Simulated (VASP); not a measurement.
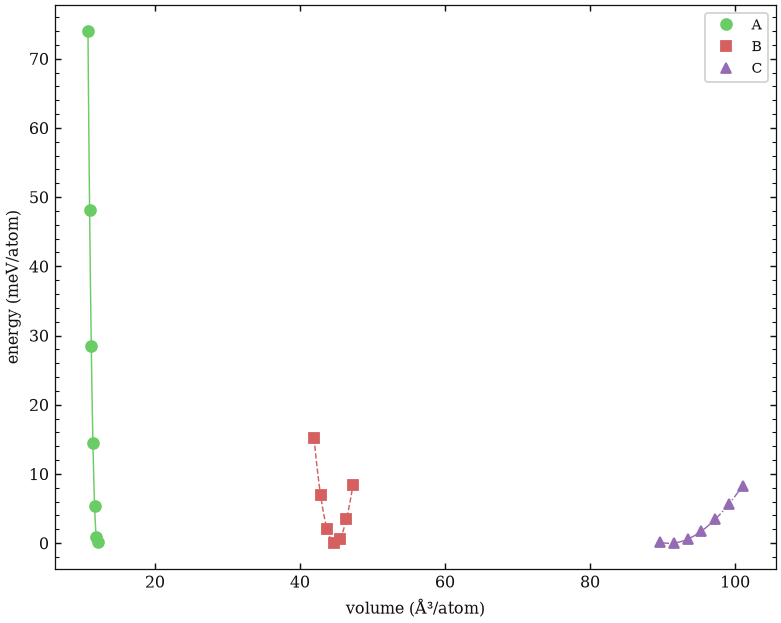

The picture above shows the energy against volume, with one curve for each element, for Cu, I and Rb (all in space group I4/mmm (No. 139)). The labels are replaced by letters.

Method: plane-wave DFT, no spin polarisation; energies at scaled volumes of the given cell, shape and fractions fixed, counted from the fit's minimum, third-order Birch-Murnaghan fit (VASP 6.6.1). Level: PBE.

```csv
setting,value
occupations,Fermi–Dirac
smearing width,0.05 eV
potentials,"VASP PAW PBE potentials, recommended"
wave cutoff,520 eV
```

Q: Which letter stands for which compound?

A: A: Cu; B: I; C: Rb.

Note: shape and atomic fractions are frozen while scaling, which makes layered, chain and framework solids too stiff.

Time and hardware: 24 timed runs behind this needed 9.7 s to 5 min of wall time each (median 15 s), on one MPI rank of AMD EPYC 9R45 (Zen 5) or Intel Xeon 6975P-C (Granite Rapids). The hosts were shared with other jobs, which can slow a run.
